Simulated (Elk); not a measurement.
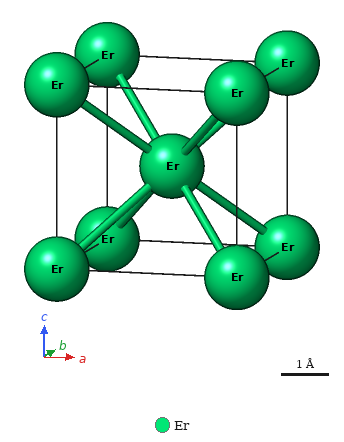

The structure (ball-and-stick view of the cell 2 times as large as that of the calculation, set on its symmetry axes, seen slightly off an axis). Near neighbours in the crystal (not all of them lie inside the picture): Er has 8 Er at 3.51 Å.

# Run report: Er, single-point calculation (part 1 of 2)

- system: Er (1 atom in the cell)
- method: DFT, revPBE, all-electron APW+lo, Dirac cores, scalar-relativistic bands, spin-polarised (Elk 11.2.3 (patched build))

The structure derives from a Materials Project entry. Its volume is 1.08 times that of the source entry. The run did not end well. It belongs to a series of runs on one base structure; here: bad on purpose: charged.

## Standard output
```
┌─────────────────────────────────┐
│ Elk code version 11.2.3 started │
└─────────────────────────────────┘

Warning(readinput): nxoapwlo beside nxlo (a quality's, too) :  1 2
 they can be nearly the same functions, and loops lose the density: leave one out then

Info(readinput): the functional depends on the density's gradient
 twice the muffin-tin radial points are taken where nrmtscf is not given

┌──────────────────┐
│ Current task : 0 │
└──────────────────┘

Warning(init1): few empty states an atom for a second variation :    8.000000000
 they are its basis, with spin, DFT+U, afieldc (12 by default), in Hartree-Fock and RDMFT; 30 and more for pressures

Warning(rhonorm): total charge density incorrect for s.c. loop 6
 Calculated :    69.06957621
 Required   :    69.00000000

Warning(gndstate): failed to reach self-consistency after 50 loops

Warning(gndstate): forces or DFT+U at lmaxo under 8 : 5
 silicon's forces are 2 per cent off at 6: type lmaxo 8 and lmaxapw 10

Warning(gndstate): forces can be off the total's slope: 2 to 8 per cent in diamond at rgkmax 7
 and under, 4e-4 Ha/bohr in iron by PBE: check them with a larger rgkmax
Warning(gndstate): by stype 1 forces aren't the slope of the printed total
 and in insulators they can be far off: take stype 0 or 3 there

┌────────────────────┐
│ Current task : 110 │
└────────────────────┘

Warning(init1): few empty states an atom for a second variation :    8.000000000
 they are its basis, with spin, DFT+U, afieldc (12 by default), in Hartree-Fock and RDMFT; 30 and more for pressures

Info(mossbauer):
 Mossbauer parameters written to MOSSBAUER.OUT

┌────────────────────┐
│ Current task : 115 │
└────────────────────┘

Info(writeefg): electric field gradient written to EFG.OUT

┌───────────────────┐
│ Current task : 15 │
└───────────────────┘

Warning(init1): few empty states an atom for a second variation :    8.000000000
 they are its basis, with spin, DFT+U, afieldc (12 by default), in Hartree-Fock and RDMFT; 30 and more for pressures

Info(writelsj):
 muffin-tin L, S and J expectation values written to LSJ.OUT

┌───────────────────┐
│ Current task : 10 │
└───────────────────┘

Warning(init1): few empty states an atom for a second variation :    8.000000000
 they are its basis, with spin, DFT+U, afieldc (12 by default), in Hartree-Fock and RDMFT; 30 and more for pressures

Info(writedos):
 Total density of states written to TDOS.OUT

 Partial density of states written to PDOS_Sss_Aaaaa.OUT
 for all species and atoms

 Spin-quantisation axis :    0.000000000       0.000000000       1.000000000

 Eigenvalues of a random matrix symmetrised with the site
 symmetries in the Yₗₘ basis written to ELMIREP.OUT for all
 species and atoms. Degenerate eigenvalues correspond to
 irreducible representations of each site symmetry group

 Interstitial density of states written to IDOS.OUT

 Fermi energy is at zero in plots

 DOS units are states/Hartree/unit cell

┌──────────────────┐
│ Elk code stopped │
└──────────────────┘
```

## INFO.OUT (set-up, first and last loops)
```
┌─────────────────────────┐
│ Elk code version 11.2.3 │
└─────────────────────────┘

All units are atomic (Hartree, Bohr, etc.)

┌─────────────────────────────────────────────────┐
│ Ground-state run starting from atomic densities │
└─────────────────────────────────────────────────┘

Lattice vectors :
  -3.834889844       3.834889844       3.834889844
   3.834889844      -3.834889844       3.834889844
   3.834889844       3.834889844      -3.834889844

Reciprocal lattice vectors :
 -0.1370177467E-16  0.8192132711      0.8192132711
  0.8192132711     -0.1370177467E-16  0.8192132711
  0.8192132711      0.8192132711     -0.1370177467E-16

Unit cell volume      :    225.5893910
Brillouin zone volume :    1.099565065

Muffin-tin inner radius fraction :   0.1000000000E-01

Nuclei treated as point charges

Species : 1 (Er)
 parameters loaded from : Er.in
 name : erbium
 nuclear charge    :   -68.00000000
 electronic charge :    68.00000000
 atomic mass :    304894.5053
 muffin-tin radius :    2.800000000
 number of radial points in muffin-tin :    697
 inner part over the whole radius :   0.9345013575E-02
 number on inner part of muffin-tin    :    497
 approximate nuclear radius :   0.9804943504E-04
 number of mesh points to nuclear radius :    258
 atomic positions (lattice), magnetic fields (Cartesian) :
  1 :   0.00000000  0.00000000  0.00000000    0.00000000  0.00000000 -2.00000000

Total number of atoms per unit cell :    1
Total muffin-tin volume :    91.95232258
 ratio of muffin-tin to unit cell volume :   0.4076092505

Spin treatment :
 spin-polarised
 global magnetic field (Cartesian) :    0.000000000       0.000000000       0.000000000
 collinear magnetisation in z-direction

Number of Bravais lattice symmetries :   48
Number of crystal symmetries         :   48
Crystal has inversion symmetry
Real symmetric eigensolver will be used

k-point grid :      9     9     9
k-point offset :    0.000000000       0.000000000       0.000000000
k-point set is reduced with full crystal symmetry group
Total number of k-points :       35

Muffin-tin radius times maximum |G+k| :    8.500000000
 using average radius
Maximum |G+k| for APW functions       :    3.035714286
Maximum (1/2)|G+k|²                   :    4.607780612
Maximum |G| for potential and density :    16.00000000
Constant for pseudocharge density :   11
 order of it for each species :   17
 order of it for pair densities of each species (exact exchange by exxq0 0: 17) :   14
Radial integration step length :    4

G-vector grid sizes :     35    35    35
Number of G-vectors :    15587

Maximum angular momentum used for
 APW functions            :    9
 outer part of muffin-tin :    5
 inner part of muffin-tin :    2

Total nuclear charge    :   -68.00000000
Total core charge       :    46.00000000
Total valence charge    :    23.00000000
Total excess charge     :    1.000000000
Total electronic charge :    69.00000000

Effective Wigner radius, rₛ :   0.9207187567

Number of empty states         :      8
Total number of valence states :     40
Total number of core states    :     46

Third-order local-orbitals added for an l without core states : T
Total number of local-orbitals :     54

Exchange-correlation functional :     21     0     0
 Revised PBE, Zhang-Yang, Phys. Rev. Lett. 80, 890 (1998)
 gradient requirement :    1
 generalised gradient approximation (GGA)

Smearing type :    1
 Methfessel-Paxton order 1, Phys. Rev. B 40, 3616 (1989)
Smearing width :   0.5000000000E-03
Effective electronic temperature (K) :    157.8875124

Mixing type :    3
 Broyden mixing, J. Phys. A: Math. Gen. 17, L317 (1984)

Kohn-Sham potential initialised from atomic data

┌──────────────────────────────┐
│ Self-consistent loop started │
└──────────────────────────────┘

┌─────────────────┐
│ Loop number : 1 │
└─────────────────┘

Energies :
 Fermi                       :     0.28013008147931
 sum of occupied eigenvalues :     -8030.5448896399
 electron kinetic            :      14361.436303755
 core electron kinetic       :      14103.691148195
 Coulomb                     :     -27180.243528475
 Coulomb potential           :     -22277.093591350
 nuclear-nuclear             :     -1097.0207851336
 electron-nuclear            :     -29909.140669823
 Hartree                     :      3825.9179264817
 Madelung                    :     -16041.840129717
 charged background          :     0.14339691659611
 xc potential                :     -114.23847876540
 xc effective B-field        :    -0.63100193814188
 external B-field            :      0.0000000000000
 exchange                    :     -269.46354741828
 correlation                 :     -3.9526004454300
 total energy                :     -13092.223372583
 (external B-field energy excluded from total)

Density of states at Fermi energy :    168.4934802
 (states/Hartree/unit cell)

Estimated indirect band gap :   0.1510816156E-03
 from k-point 11 to k-point 18
Estimated direct band gap   :   0.7088965528E-02
 at k-point 3

Charges :
 core                        :    46.00000000
 valence                     :    23.00000000
 interstitial                :    4.474174095
 muffin-tins (core leakage)
  species : 1 (Er)
   atom 1                    :    64.52582591     ( -0.2342036922E-05)
 total in muffin-tins        :    64.52582591
 excess                      :    1.000000000
 total calculated charge     :    68.98821107
 total charge                :    69.00000000
 error                       :   0.1178893218E-01

Moments :
 interstitial                :   0.1257165994
 muffin-tins
  species : 1 (Er)
   atom 1                    :    6.821289750
 total in muffin-tins        :    6.821289750
 total moment                :    6.947006349

┌─────────────────┐
│ Loop number : 2 │
└─────────────────┘

Energies :
 Fermi                       :     0.26635255891250
 sum of occupied eigenvalues :     -8032.6954729593
 electron kinetic            :      14369.011307273
 core electron kinetic       :      14100.932475979
 Coulomb                     :     -27192.574255005
 Coulomb potential           :     -22263.069780563
 nuclear-nuclear             :     -1097.0207851336
 electron-nuclear            :     -29947.727554726
 Hartree                     :      3852.1740848546
 Madelung                    :     -16061.182048749
 charged background          :     0.14268402569789
 xc potential                :     -138.03643739941
 xc effective B-field        :    -0.55683445289245
 external B-field            :      0.0000000000000
 exchange                    :     -270.14369690487
 correlation                 :     -3.9624097851552
 total energy                :     -13097.669054423
 (external B-field energy excluded from total)

Density of states at Fermi energy :    232.8643292
 (states/Hartree/unit cell)

Estimated indirect band gap :   0.7001633034E-04
 from k-point 32 to k-point 2
Estimated direct band gap   :   0.2098600065E-02
 at k-point 10

Charges :
 core                        :    46.00000000
 valence                     :    23.00000000
 interstitial                :    4.281801505
 muffin-tins (core leakage)
  species : 1 (Er)
   atom 1                    :    64.71819849     ( -0.2440817170E-05)
 total in muffin-tins        :    64.71819849
 excess                      :    1.000000000
 total calculated charge     :    68.98855602
 total charge                :    69.00000000
 error                       :   0.1144398170E-01

Moments :
 interstitial                :   0.8525030665E-01
 muffin-tins
  species : 1 (Er)
   atom 1                    :    6.355421644
 total in muffin-tins        :    6.355421644
 total moment                :    6.440671951

RMS change in Kohn-Sham potential (target) :    5.290358646     (  0.1000000000E-06)
Absolute change in total energy (target)   :    5.445681839     (  0.1000000000E-03)

[... loops left out ...]

┌──────────────────┐
│ Loop number : 49 │
└──────────────────┘

Energies :
 Fermi                       :     0.21535246090396
 sum of occupied eigenvalues :     -8032.0290140004
 electron kinetic            :      14462.260238158
 core electron kinetic       :      14103.425488164
 Coulomb                     :     -27281.700746041
 Coulomb potential           :     -22126.471369416
 nuclear-nuclear             :     -1097.0207851336
 electron-nuclear            :     -30261.924311451
 Hartree                     :      4077.2443505439
 Madelung                    :     -16218.603001616
 charged background          :     0.13794028299186
 xc potential                :     -367.74176683861
 xc effective B-field        :    -0.73875573784276E-01
 external B-field            :      0.0000000000000
 exchange                    :     -276.02208531475
 correlation                 :     -4.0465611858300
 total energy                :     -13099.509154383
 (external B-field energy excluded from total)

Density of states at Fermi energy :    864.0255367
 (states/Hartree/unit cell)
```

Cost: the Elk run behind this lasted 81 s of wall time on one thread of Arm Neoverse N1. Launch command: `OMP_NUM_THREADS=1 elk`. The host was shared with other jobs, which can slow a run.
